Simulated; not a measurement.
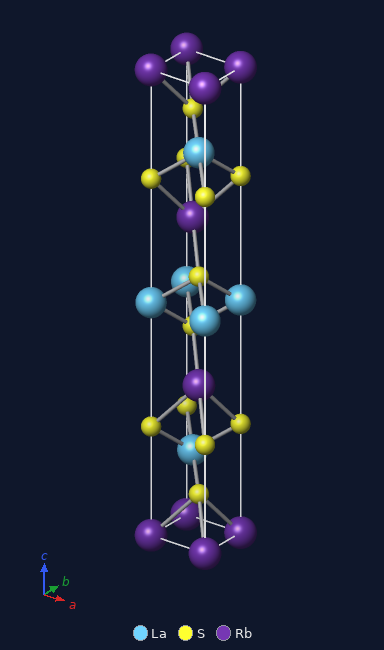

A ball-and-stick rendering, viewed slightly off an axis. Lines trace the edges of the conventional unit cell. Cell: a = 4.35 Å, b = 4.35 Å, c = 23.20 Å, α = 90.00°, β = 90.00°, γ = 120.00°.

The structure is a measured structure from the Crystallography Open Database, scaled to 103.6 % of the listed volume; no relaxation was done. A calculation with the program used it as input.

**Caption:**

Chemical formula RbLaS$_{2}$. Space group R-3m (No. 166), lattice rhombohedral (trigonal R). Type of structure: α-NaFeO₂ type. The cell has 12 atoms, namely 3 Rb, 3 La, 6 S. The La atoms are each bonded to six S in a distorted octahedral arrangement at about 3.0 Å. S sits among three La and three Rb in a distorted octahedral arrangement (about 3.0 Å to La, 3.4 Å to Rb). The coordination shell of Rb holds six S in a distorted octahedral arrangement at about 3.4 Å. With all bonds counted the structure is a three-dimensional framework. Leaving out the bonds to Rb, what remains is LaS2 layers parallel to (001).

Method used: unnamed code, DFT, PAW plane waves, PBE, spin-orbit. It ran with a cutoff energy of 420 eV, k-points about 0.24 Å⁻¹ apart, Fermi-Dirac smearing of 0.053 eV, no moments seeded, so the run stays non-magnetic, spinor wavefunctions.

**What does the calculation say: metal or gapped?**

A semiconductor at this level, with a gap of 2.64 eV on the k-mesh.

**What does a Bader analysis give?**

Rb +0.79 e; La +1.86 e; S -1.33 e.

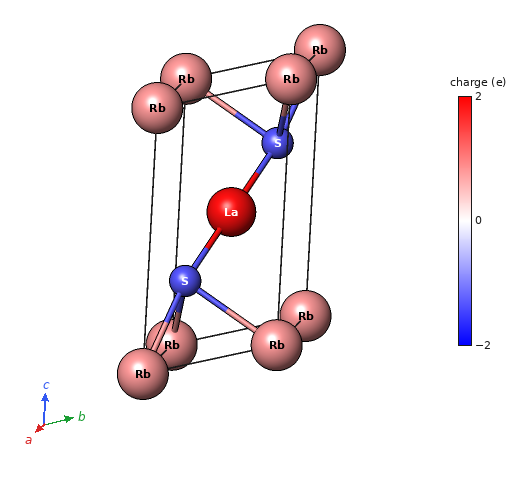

The atoms coloured by those charges. The run's cell of 4 atoms is drawn, so axes and origin can differ from the first picture.

**Can this geometry be taken as optimised?**

No. The largest force is 0.24 eV/Å, on S. The pressure is -1.0 GPa, so the cell would contract.

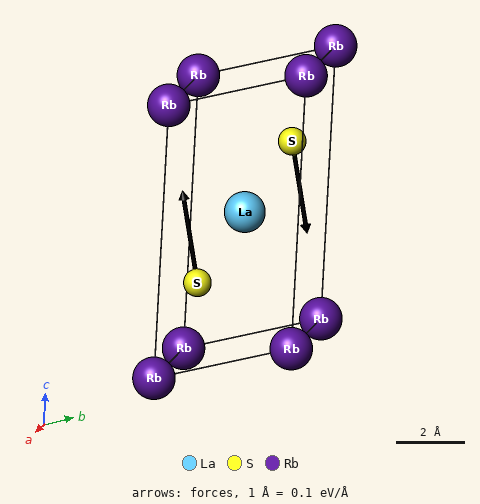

The forces as arrows. The run's cell of 4 atoms is drawn, so axes and origin can differ from the first picture.

The run behind this (4 atoms in its input) needed 33 s (wall time) on 2 threads (processor not recorded). The program was a development build.
